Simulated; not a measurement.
# Run report: TaN, band-structure calculation (part 2 of 2)

The same run, continued: TaN (6 atoms in the cell); DFT, PBE, all-electron LAPW, scalar-relativistic, no spin polarisation; 6×6×9 k-mesh, Fermi–Dirac smearing of 0.01 eV. The structure derives from an entry of the Crystallography Open Database.

Geometry of the input (Å; fractional positions):
```
5.1960  0.0000  0.0000
-2.5980  4.4999  0.0000
0.0000  0.0000  2.9110
Ta 0.3333  0.6667  0.5000
Ta 0.6667  0.3333  0.5000
Ta 0.0000  0.0000  0.0000
N  0.3928  0.0000  0.0000
N  0.6071  0.6071  0.0000
N  0.0000  0.3928  0.0000
```

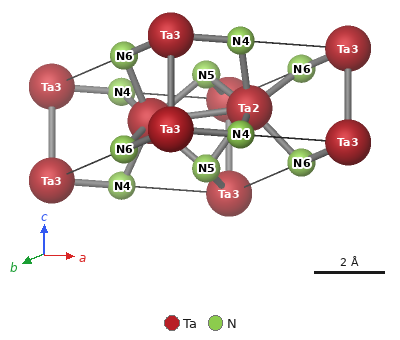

The structure as given in the input (ball-and-stick view of the cell of the calculation, seen at an oblique angle; atoms are numbered from 1 in the order of the input).

## Output, continued
```
  k-point 2: bands = ["-511.4799", "-511.4799", "-510.8894", "-372.0046", "-372.0046", "-372.0046", "-372.0046", "-371.9927", "-371.9927", "-371.4178", "-371.4178", "-371.3909", "-353.1252", "-353.1252", "-353.1252", "-193.5627", "-193.5627", "-193.5627", "-193.5627", "-193.5603", "-193.5603", "-193.5603", "-193.5603", "-193.5374", "-193.5374", "-192.9756", "-192.9756", "-192.9647", "-192.9647", "-192.9333", "-44.6762", "-44.6320", "-44.0448", "-11.4562", "-11.4562", "-11.3555", "-11.2091", "-11.0986", "-11.0986", "-10.7245", "-10.7245", "-10.3949", "3.5156", "3.5156", "3.5254", "3.5377", "3.5395", "3.5395", "3.5449", "3.5449", "3.5553", "3.5553", "3.5564", "3.5697", "3.5727", "3.5752", "4.0897", "4.1220", "4.1416", "4.1416", "4.1625", "4.1625", "4.1885", "7.2064", "8.8281", "8.8281", "16.8060", "17.3950", "17.3950", "17.9766", "18.6236", "18.6236", "19.4042", "19.4346", "19.4346", "22.8122", "22.8122", "23.0626", "24.6493", "26.1417", "26.1417", "26.7794", "26.7794", "27.2878", "28.0414", "28.3759", "28.3759", "29.5570", "29.5570", "30.6449", "30.6449", "34.3063", "35.3954", "35.3954"]
  k-point 34: bands = ["-511.4799", "-511.4799", "-510.8894", "-372.0046", "-372.0046", "-372.0046", "-372.0046", "-371.9927", "-371.9927", "-371.4178", "-371.4178", "-371.3909", "-353.1252", "-353.1252", "-353.1252", "-193.5627", "-193.5627", "-193.5627", "-193.5627", "-193.5603", "-193.5603", "-193.5603", "-193.5603", "-193.5374", "-193.5374", "-192.9756", "-192.9756", "-192.9647", "-192.9647", "-192.9333", "-44.6295", "-44.6295", "-44.0230", "-11.7366", "-11.7366", "-11.4367", "-11.1867", "-11.1867", "-10.9470", "-10.7344", "-10.7197", "-10.7197", "3.4934", "3.5130", "3.5130", "3.5412", "3.5470", "3.5470", "3.5511", "3.5511", "3.5544", "3.5544", "3.5641", "3.5735", "3.5735", "3.5774", "4.0913", "4.1228", "4.1371", "4.1371", "4.1651", "4.1760", "4.1760", "8.1761", "8.7875", "8.7875", "16.5364", "16.5364", "17.4323", "17.4471", "17.4471", "18.1737", "18.1787", "20.5477", "20.5477", "22.2433", "22.2433", "22.9445", "26.9422", "26.9422", "27.1944", "27.5065", "27.5065", "28.3578", "28.6024", "28.6024", "30.0188", "30.7666", "30.7666", "30.8920", "31.9401", "33.4983", "33.4983", "34.7783"]
--- Löwdin populations: 6 sites ---
  site symbol       q [e]
     0     Ta     72.1575
     1     Ta     72.1575
     2     Ta     72.3974
     3      N      7.6740
     4      N      7.6740
     5      N      7.6740
  spilling = 0.001107 (of n_electrons = 240.000000)
```

## File dos.tsv
```
# E-E_F[eV]	g_bin_mean(E)[states/eV]	N(E)
# format = dft-dos/2
# fermi_ev = 24.652326
# fermi_mp_grid = 6 6 9
# fermi_mp_shift = 0 0 0
# tetrahedron_fermi_ev = 24.729339
# g_bin_mean(E): the states in a bin one row spacing wide, centred on E, divided by that spacing. States that the method places at a single energy (under output.dos.method: tetrahedron, those of a tetrahedron whose four corners have one energy) are counted whole in the row whose bin holds that energy (on the edge of two bins, in the lower row). The sum of g_bin_mean over a run of rows, times the row spacing, is the number of states from half a spacing under the first of them to half a spacing over the last (a plain sum, not the trapezoid rule).
-14.000000	0.000000e0	1.320000e2
-13.800000	0.000000e0	1.320000e2
-13.600000	0.000000e0	1.320000e2
-13.400000	0.000000e0	1.320000e2
-13.200000	0.000000e0	1.320000e2
-13.000000	0.000000e0	1.320000e2
-12.800000	0.000000e0	1.320000e2
-12.600000	0.000000e0	1.320000e2
-12.400000	0.000000e0	1.320000e2
-12.200000	0.000000e0	1.320000e2
-12.000000	0.000000e0	1.320000e2
-11.800000	0.000000e0	1.320000e2
-11.600000	0.000000e0	1.320000e2
-11.400000	0.000000e0	1.320000e2
-11.200000	0.000000e0	1.320000e2
-11.000000	0.000000e0	1.320000e2
-10.800000	0.000000e0	1.320000e2
-10.600000	0.000000e0	1.320000e2
-10.400000	0.000000e0	1.320000e2
-10.200000	0.000000e0	1.320000e2
-10.000000	0.000000e0	1.320000e2
-9.800000	0.000000e0	1.320000e2
-9.600000	0.000000e0	1.320000e2
-9.400000	3.696816e-4	1.320000e2
-9.200000	7.092516e-2	1.320030e2
-9.000000	2.688351e-1	1.320352e2
-8.800000	1.219978e0	1.321562e2
-8.600000	3.368871e0	1.325849e2
-8.400000	3.627028e0	1.334607e2
-8.200000	1.662710e0	1.338642e2
-8.000000	4.590393e0	1.343910e2
-7.800000	4.568142e0	1.355075e2
-7.600000	3.854475e0	1.362341e2
-7.400000	3.693695e0	1.369831e2
-7.200000	3.326984e0	1.377315e2
-7.000000	4.165952e0	1.384010e2
-6.800000	3.418064e0	1.392371e2
-6.600000	3.078220e0	1.398851e2
-6.400000	2.443368e0	1.404295e2
-6.200000	3.958032e0	1.410241e2
-6.000000	4.935976e0	1.419771e2
-5.800000	5.149360e0	1.429026e2
-5.600000	4.340637e0	1.439449e2
-5.400000	4.024395e0	1.448101e2
-5.200000	2.028204e0	1.453846e2
-5.000000	3.598769e0	1.458219e2
-4.800000	4.869519e0	1.468168e2
-4.600000	3.642099e0	1.476462e2
-4.400000	3.248047e0	1.482396e2
-4.200000	4.145949e0	1.490398e2
-4.000000	2.675185e0	1.498831e2
-3.800000	3.937232e-1	1.500169e2
-3.600000	7.134524e-1	1.501419e2
-3.400000	7.865866e-1	1.502942e2
-3.200000	5.894465e-1	1.504374e2
-3.000000	1.564772e0	1.505843e2
-2.800000	2.144880e0	1.510181e2
-2.600000	2.488697e0	1.514757e2
-2.400000	3.886078e0	1.520560e2
-2.200000	3.410524e0	1.528491e2
-2.000000	4.660562e0	1.536034e2
-1.800000	1.577737e0	1.543434e2
-1.600000	1.552444e0	1.545600e2
-1.400000	1.634270e0	1.549365e2
-1.200000	1.132516e0	1.551957e2
-1.000000	8.771320e-1	1.553947e2
-0.800000	7.193138e-1	1.555536e2
-0.600000	5.511966e-1	1.556801e2
-0.400000	4.606319e-1	1.557784e2
-0.200000	4.189504e-1	1.558648e2
0.000000	5.264751e-1	1.559589e2
0.200000	6.446337e-1	1.560727e2
0.400000	9.536007e-1	1.562253e2
0.600000	1.416137e0	1.564622e2
0.800000	1.963930e0	1.567910e2
1.000000	3.036995e0	1.572913e2
1.200000	4.751511e0	1.580400e2
1.400000	4.643237e0	1.590312e2
1.600000	4.558181e0	1.599413e2
1.800000	4.385341e0	1.609378e2
2.000000	3.342084e0	1.615102e2
2.200000	5.244590e0	1.625038e2
2.400000	4.768641e0	1.634757e2
2.600000	4.332610e0	1.643539e2
2.800000	5.210377e0	1.653955e2
3.000000	3.811481e0	1.662331e2
3.200000	4.889351e0	1.671113e2
3.400000	7.394709e0	1.683994e2
3.600000	6.054002e0	1.696067e2
3.800000	4.593085e0	1.708172e2
4.000000	3.833976e0	1.715494e2
4.200000	3.115509e0	1.723647e2
4.400000	3.558082e0	1.729255e2
4.600000	3.456834e0	1.736338e2
4.800000	4.662376e0	1.744561e2
5.000000	4.619377e0	1.754189e2
5.200000	3.354141e0	1.762382e2
5.400000	3.101134e0	1.768676e2
5.600000	3.948034e0	1.775158e2
5.800000	3.467815e0	1.783094e2
6.000000	3.653927e0	1.789945e2
6.200000	3.467813e0	1.796939e2
6.400000	3.270932e0	1.803826e2
6.600000	2.132799e0	1.809534e2
6.800000	1.808602e0	1.813119e2
7.000000	1.874336e0	1.816895e2
7.200000	2.008728e0	1.821023e2
7.400000	1.390289e0	1.824298e2
7.600000	1.011619e0	1.826624e2
7.800000	8.519161e-1	1.828457e2
8.000000	8.419118e-1	1.830129e2
```

## File populations.tsv
```
# site	symbol	l	j	q
# orbitals = lowdin
# n_electrons = 240.000000
# spilling = 0.001107
# projection_atom_Ta: 1s2 2s2 2p6 3s2 3p6 3d10 4s2 4p6 4d10 4f14 5s2 5p6 5d3 6s2
# projection_atom_N: 1s2 2s2 2p3
0	Ta	0_1S	-	2.000000
0	Ta	0_2S	-	1.999981
0	Ta	0_3S	-	1.999762
0	Ta	0_4S	-	1.997540
0	Ta	0_5S	-	1.958247
0	Ta	0_6S	-	0.516244
0	Ta	1_2P	-	6.000000
0	Ta	1_3P	-	5.999998
0	Ta	1_4P	-	5.999891
0	Ta	1_5P	-	5.986820
0	Ta	2_3D	-	10.000000
0	Ta	2_4D	-	9.999930
0	Ta	2_5D	-	3.700791
0	Ta	3_4F	-	13.998265
1	Ta	0_1S	-	2.000000
1	Ta	0_2S	-	1.999981
1	Ta	0_3S	-	1.999762
1	Ta	0_4S	-	1.997540
1	Ta	0_5S	-	1.958247
1	Ta	0_6S	-	0.516244
1	Ta	1_2P	-	6.000000
1	Ta	1_3P	-	5.999998
1	Ta	1_4P	-	5.999891
1	Ta	1_5P	-	5.986820
1	Ta	2_3D	-	10.000000
1	Ta	2_4D	-	9.999930
1	Ta	2_5D	-	3.700791
1	Ta	3_4F	-	13.998265
2	Ta	0_1S	-	2.000000
2	Ta	0_2S	-	1.999984
2	Ta	0_3S	-	1.999794
2	Ta	0_4S	-	1.997870
2	Ta	0_5S	-	1.963510
2	Ta	0_6S	-	0.638701
2	Ta	1_2P	-	6.000000
2	Ta	1_3P	-	5.999998
2	Ta	1_4P	-	5.999880
2	Ta	1_5P	-	5.981100
2	Ta	2_3D	-	10.000000
2	Ta	2_4D	-	9.999939
2	Ta	2_5D	-	3.818531
2	Ta	3_4F	-	13.998103
3	N	0_1S	-	1.995868
3	N	0_2S	-	1.477195
3	N	1_2P	-	4.200894
4	N	0_1S	-	1.995868
4	N	0_2S	-	1.477195
4	N	1_2P	-	4.200894
5	N	0_1S	-	1.995868
5	N	0_2S	-	1.477195
5	N	1_2P	-	4.200894
```

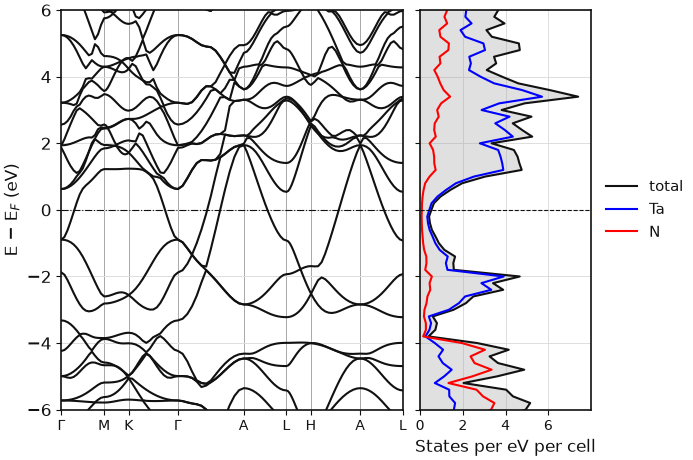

Band structure along Γ–M–K–Γ–A–L–H–A–L and density of states (projected on atomic shells), with energies from the Fermi level. Bands cross the Fermi level: a metal at this level of theory.

## Summary

| quantity | value |
| --- | --- |
| outcome | converged |
| space group (tolerance 0.01 Å) | P-62m (189) |
| electrons in bands (core shells apart) | 156 |
| free energy | −1278184.6680 eV |
| Fermi energy | 24.652 eV |
| pressure | 5.00 GPa |
| electronic character | metal |
| largest force (length of the vector) | 0.040 eV/Å |
| wall time | 4.2 min (CPU time 8.3 min) |
| peak memory | 0.96 GiB |

## Notes

Spin–orbit coupling is left out, which matters for Ta.

Hardware: 2 threads of Arm Neoverse V1. The host was shared with other jobs. The program was a development build.
